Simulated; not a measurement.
**HfGe$_{31}$ (cell with a defect): density, localisation and related maps**

Input

```
crystal:
  lattice:
    - [5.9954517977, 3.4614757093, -6.5963651317]
    - [-5.9954517977, -3.4614757093, -6.5963651317]
    - [-3.9969678652, 6.9229514187, 6.5963651317]
  atoms:
    - { symbol: Hf, position: [0.5102107385, 0.6768774051, 0.25] }
    - { symbol: Ge, position: [0.2602107385, 0.4268774051, 0.75] }
    - { symbol: Ge, position: [0.6352107385, 0.3018774051, 0.0] }
    - { symbol: Ge, position: [0.1352107385, 0.8018774051, 0.0] }
    - { symbol: Ge, position: [0.8852107385, 0.5518774051, 0.5] }
    - { symbol: Ge, position: [0.3852107385, 0.0518774051, 0.5] }
    - { symbol: Ge, position: [0.0102107385, 0.1768774051, 0.25] }
    - { symbol: Ge, position: [0.7602107385, 0.9268774051, 0.75] }
    - { symbol: Ge, position: [0.3018774051, 0.6352107385, 0.5] }
    - { symbol: Ge, position: [0.0518774051, 0.3852107385, 0.0] }
    - { symbol: Ge, position: [0.4268774051, 0.2602107385, 0.25] }
    - { symbol: Ge, position: [0.9268774051, 0.7602107385, 0.25] }
    - { symbol: Ge, position: [0.6768774051, 0.5102107385, 0.75] }
    - { symbol: Ge, position: [0.1768774051, 0.0102107385, 0.75] }
    - { symbol: Ge, position: [0.8018774051, 0.1352107385, 0.5] }
    - { symbol: Ge, position: [0.5518774051, 0.8852107385, 0.0] }
    - { symbol: Ge, position: [0.3231225949, 0.4897892615, 0.25] }
    - { symbol: Ge, position: [0.0731225949, 0.2397892615, 0.75] }
    - { symbol: Ge, position: [0.4481225949, 0.1147892615, 0.0] }
    - { symbol: Ge, position: [0.9481225949, 0.6147892615, 0.0] }
    - { symbol: Ge, position: [0.6981225949, 0.3647892615, 0.5] }
    - { symbol: Ge, position: [0.1981225949, 0.8647892615, 0.5] }
    - { symbol: Ge, position: [0.8231225949, 0.9897892615, 0.25] }
    - { symbol: Ge, position: [0.5731225949, 0.7397892615, 0.75] }
    - { symbol: Ge, position: [0.1147892615, 0.4481225949, 0.5] }
    - { symbol: Ge, position: [0.8647892615, 0.1981225949, 0.0] }
    - { symbol: Ge, position: [0.2397892615, 0.0731225949, 0.25] }
    - { symbol: Ge, position: [0.7397892615, 0.5731225949, 0.25] }
    - { symbol: Ge, position: [0.4897892615, 0.3231225949, 0.75] }
    - { symbol: Ge, position: [0.9897892615, 0.8231225949, 0.75] }
    - { symbol: Ge, position: [0.6147892615, 0.9481225949, 0.5] }
    - { symbol: Ge, position: [0.3647892615, 0.6981225949, 0.0] }
basis:
  ecutwfc: 420
  xc_grid: 2
kpoints:
  mp_grid: { grid: [3, 3, 3], shift: [0.0, 0.0, 0.0] }
hamiltonian:
  xc: pbesol
scf:
  occupations: { method: gaussian, width: 0.1 }
output:
  forces: true
  stress: false
  eigenvalues: true
  write_density: true
  write_potential: true
  elf: true
  volumetric_format: npy
relax:
  adjacent_minimum: "off"
  f_tol: 0.025
  max_steps: 45
```

Run with:

```sh
dft run input.yaml --threads 4 --pin off --max-ram 10240MiB --backend cpu --events-out ev --progress --plain --runs-dir out
```

The fields are those of the run's last geometry, not of the input's.

Computed with DFT PBEsol, scalar-relativistic, plane waves, PAW.

In a PAW calculation such maps are meaningful between the atoms, not at the nuclei.

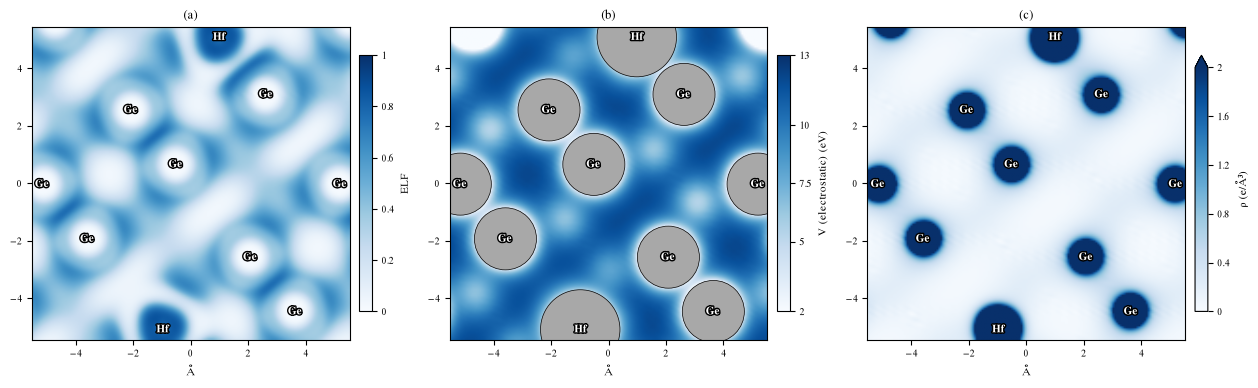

Figure 1. (a) ELF; (b) electrostatic potential (local pseudopotential plus Hartree) felt by an electron; (c) valence electron density on the (11̄0) plane of the calculation cell. Grey discs cover the atomic cores in the potential map.

> What do the fields say about this system?

Atoms in the plane: Hf and Ge.
Ge–Ge (2.45 Å): ρ is about 0.48 e/Å³ halfway; the ELF peaks at about 0.75 between the atoms; localised, covalent bonding.
Hf–Ge (2.58 Å): the density is about 0.5 e/Å³ at the midpoint; the ELF peaks at about 0.75 in the valence shell of Ge, 1.1 Å from its nucleus, and is about 0.60 at the midpoint.
Between the atoms the lowest density in this plane is 0.01 e/Å³.
The features right at Hf lie inside the PAW spheres, where the map follows smoothed inner orbitals and isn't to be read closely.
Outside the cores the potential energy rises away from the atoms and is highest about 2.2 Å from the nearest atoms; its zero is arbitrary.

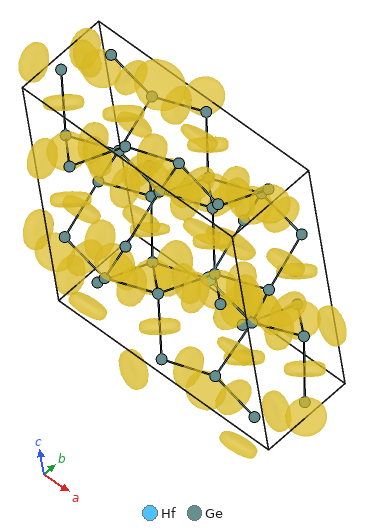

Figure 2. Isosurface of the ELF at 0.6 (yellow), seen slightly off an axis. Core shells and regions of very low density are left out. Sticks mark near contacts.

> What do the ELF domains correspond to?

At this value the surface marks out 60 regions between bonded Ge–Ge atoms (shared pairs) and four lobes of the valence shell of Ge pointing towards Hf (polar bonds), counted in one cell of 32 atoms. Any copies at cell faces, edges or corners count once.


Ge–Ge (2.43 Å): the ELF peaks at about 0.75 between the atoms, as expected for a shared electron pair.

The PBEsol relaxation behind this (32 atoms in its input) took 7.8 min on 4 threads of Arm Neoverse V2, with a peak memory of 4.4 GiB. The host was shared with other jobs. The program was a development build.
